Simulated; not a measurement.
System: CuCl.

Input file:

```
crystal:
  lattice:
    - [3.7895576527, 0.0, 0.0]
    - [-1.8947788264, 3.2818531964, 0.0]
    - [0.0, 0.0, 6.5132828683]
  atoms:
    - { symbol: Cu, position: [0.6666666846, 0.3333333154, 0.8685974735] }
    - { symbol: Cu, position: [0.3333333154, 0.6666666846, 0.3685974735] }
    - { symbol: Cl, position: [0.666666685, 0.333333315, 0.5064025265] }
    - { symbol: Cl, position: [0.333333315, 0.666666685, 0.0064025265] }
basis:
  ecutwfc: 420
kpoints:
  mp_grid: { grid: [12, 12, 6] }
hamiltonian:
  xc: pbe
scf:
  occupations: { method: gaussian, width: 0.02 }
output:
  forces: true
  stress: true
  eigenvalues: true
  write_density: true
  write_potential: true
  elf: true
  volumetric_format: npy
relax:
  adjacent_minimum: "off"
  f_tol: 0.008
  max_steps: 40
  cell: { stress_tol: 0.015, fix: [c, angles] }
```

Run with:

```sh
dft run input.yaml --threads 1 --pin off --max-ram 2560MiB --backend cpu --events-out ev --progress --plain --runs-dir out
```

Below, planes, directions and counts refer to the conventional cell (a = 3.77 Å, b = 3.77 Å, c = 6.51 Å, α = 90.00°, β = 90.00°, γ = 120.00°).

The fields are those of the relaxed geometry.

Space group P6₃mc; a structure from a database of computed crystals, not necessarily the ambient phase; changed on purpose from its base cell (uniaxial strain along c, a, b and atoms relaxed: +3.0 %); computed without spin polarisation.

Level of theory: DFT PBE, scalar-relativistic, plane waves, PAW.

**Predict the valence pseudo-density and electron localisation function between the atoms.**

Cu–Cl (2.32 Å): ρ at the midpoint is about 0.46 e/Å³; the ELF peaks at about 0.85 in the valence shell of Cl, 0.8 Å from its nucleus, and is about 0.35 at the midpoint.

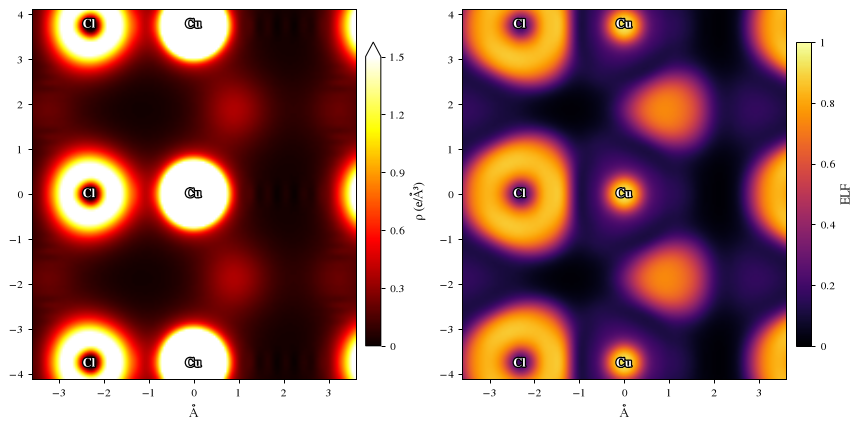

Computed valence pseudo-density and electron localisation function on the (11̄0) plane of the conventional cell, in this order. 

Core electrons are frozen (PAW), and the valence fields are smoothed inside the atomic spheres.

The PBE cell relaxation behind this (4 atoms in its input) took 6.8 min of wall time on one thread of Arm Neoverse N1, with a peak memory of 0.59 GiB. The host was shared with other jobs. The program was a development build.
